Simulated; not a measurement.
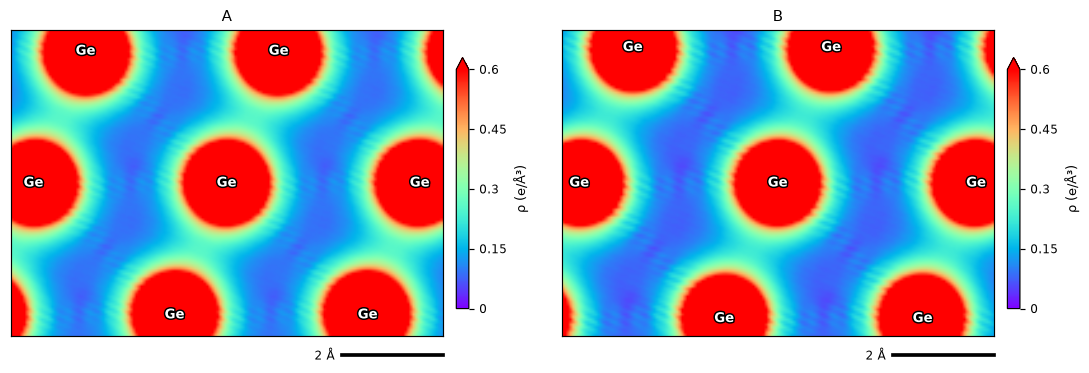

Ge. The valence pseudo-density of two cells that differ in size, on the (001) plane of each (indices in the axes of the calculation cell), at one length scale and on one colour scale: B has 19.4 Å³ an atom and A 17.9.

These are results of an electronic-structure code, Kohn-Sham DFT of a periodic cell, PBEsol, built-in PAW, not measurements.

Core electrons are frozen (PAW), and the valence fields are smoothed inside the atomic spheres.

The larger cell:

```
CELL_PARAMETERS angstrom
-2.51243 2.66842 1.44646
2.51243 -2.66842 1.44646
2.51243 2.66842 -1.44646
ATOMIC_POSITIONS crystal
Ge 0.31406 0.06406 0.25000
Ge 0.68594 0.93594 0.75000
```

The smaller cell: a = 3.834 Å, b = 3.834 Å, c = 3.834 Å, α = 100.77°, β = 94.74°, γ = 136.93°.

### What does the compression do to the bonding and the properties?

From the larger cell to the smaller, one Ge–Ge contact goes from 2.89 to 2.82 Å, and the density at its midpoint from 0.22 to 0.25 e/Å³; the pressure goes from −3.8 to 2.4 GPa.

Timing: of two timed runs behind this (PBEsol single point; inputs of 2 atoms), the shorter took 1.4 s of wall time and the longer 1.6 s, on 2 threads of AMD EPYC 9R45 (Zen 5). The hosts were shared, and the program was a development build.
